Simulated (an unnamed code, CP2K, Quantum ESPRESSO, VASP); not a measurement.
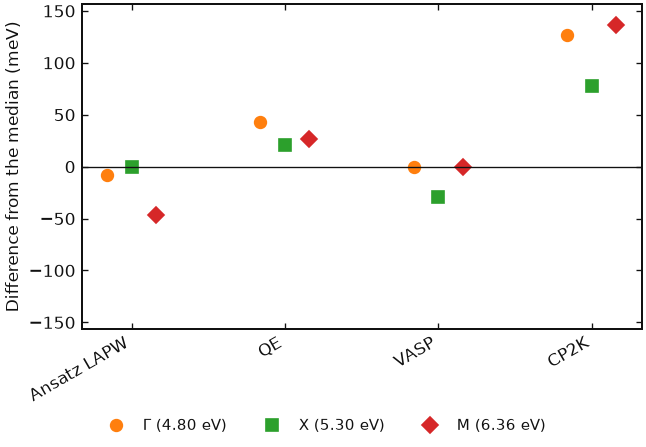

Direct gap at each named k point, for HfO2, space group P4_2/nmc (No. 137), 6 atoms in the cell, volume scaled by a factor 0.98; a = 3.534 Å, c = 5.137 Å (tetragonal axes). Four programs ran PBEsol (no spin polarisation, no spin-orbit coupling) on the same cell and 8×8×5 k mesh. The plot shows each result less the median of the plane-wave and all-electron runs, which the legend gives. The cell is at 7 GPa in unnamed-code LAPW. The smallest gap over all k points computed is less than these values: 4.72 eV in unnamed-code LAPW, from the valence top at (0, 0, 0.4) in reduced coordinates to the conduction bottom at Γ.

**How well do the programs agree?**

The plane-wave and all-electron programs (unnamed-code LAPW, VASP and Quantum ESPRESSO) agree within 75 meV at these points; their potentials differ as well, also in the shells treated as valence. CP2K departs by up to +136 meV (at M).

```csv
program,kind,valence electrons,Γ (eV),X (eV),M (eV)
unnamed-code LAPW,all-electron,–,4.790,5.298,6.315
Quantum ESPRESSO,plane waves,48,4.841,5.319,6.389
VASP,plane waves,44,4.798,5.269,6.362
CP2K,local basis,48,4.925,5.376,6.498
```

Settings. all-electron LAPW, Fermi-Dirac smearing of 0.05 eV (unnamed code). GBRV 1.5 PBEsol, 612 eV cutoff, Fermi-Dirac smearing of 0.05 eV (Quantum ESPRESSO 7.5). VASP PAW PBE potentials, release 64 (Hf_pv, O), 520 eV cutoff, Fermi-Dirac smearing of 0.05 eV (VASP 6.6.1). POTENTIAL_UZH Hf GTH-PBE-q12, O GTH-PBE-q6; TZVP-MOLOPT-PBE-GTH basis, Fermi-Dirac smearing of 0.05 eV (CP2K 2026.2).

Spin-orbit coupling is left out, which matters for Hf. LDA, GGA and most meta-GGA functionals understate gaps. The usual form of HfO2 is monoclinic. VASP: the PAW data sets were made with another functional. CP2K: the potentials were made for another functional. CP2K: the basis of atomic orbitals isn't converged, which shifts gaps and empty levels.

How long it took:

- unnamed code: 43 s of wall time on 4 threads of an AMD EPYC 7R43 (Zen 3), started by `dft run input.yaml --threads 4 --pin off --max-ram 12288MiB --backend cpu --events-out ev --progress --plain --runs-dir out`.
- VASP: on 2 cores (one MPI rank each) of an Intel Xeon Platinum 8488C (Sapphire Rapids), started by `mpirun -np 2 vasp_std > vasp.out`.
- Quantum ESPRESSO: on 2 cores (one MPI rank each) of an Arm Neoverse V1, started by `OMP_NUM_THREADS=1 mpirun -n 2 pw.x -nk 2 -in pw.in > pw.out`.
- CP2K: on 4 cores (one MPI rank each) of an Arm Neoverse N1, started by `OMP_NUM_THREADS=1 mpirun -n 4 cp2k.psmp -i hfo2_eos.inp -o hfo2_eos.out`.

Each run was timed once on a host shared with other jobs, which can slow it. A run may also have computed things that aren't shown. The unnamed code was a development build.
